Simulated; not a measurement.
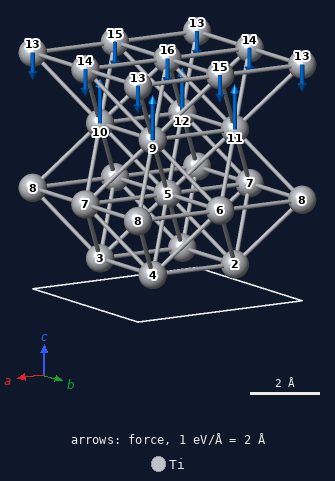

Starting geometry of a slab of composition Ti (cut from the Fm-3m phase) with the computed forces as blue arrows. The picture is a ball-and-stick view of the cell of the calculation, outlined in the plane, without the vacuum, seen from a free direction.

Case: clean slab, lower planes held. The slab is the (1 0 0) face of Ti. 8 atoms are held fixed.

Level of theory: DFT PBE+D3(BJ), scalar-relativistic, plane waves, PAW. Settings: plane-wave cutoff 420 eV; k-point mesh 4 × 4 × 1; occupations gaussian; smearing width 0.1 eV; no spin polarisation; dipole correction; atoms relaxed in a fixed cell; force threshold 0.03 eV/Å; at most 70 steps.

### What follows when this structure is relaxed?

It isn't relaxed: the largest force vector, on Ti atoms, is 0.67 eV/Å. The atoms end up moving mostly along the starting forces (cosine between the two patterns 0.88). The largest moves, 0.10 Å, are those of Ti atoms. The lattice vectors keep their values. Some distances before and after: Ti–Ti 2.855 → 2.779 Å, Ti–Ti 2.855 → 2.930 Å. After 3 geometry steps the energy has fallen by 0.142 eV per cell of the calculation. Largest force component left free by the constraints: 0.67 eV/Å at the start, 0.0072 eV/Å at the end.

Time and hardware: a run of the PBE+D3(BJ) relaxation behind this (16 atoms in its input) took 59 s of wall time on 4 threads of Intel Xeon at 2.7 GHz, with a peak memory of 1.7 GiB. Command: `dft run input.yaml --threads 4 --pin off --max-ram 10240MiB --backend cpu --events-out ev --progress --plain --runs-dir out`. The host was shared with other jobs. The program was a development build.
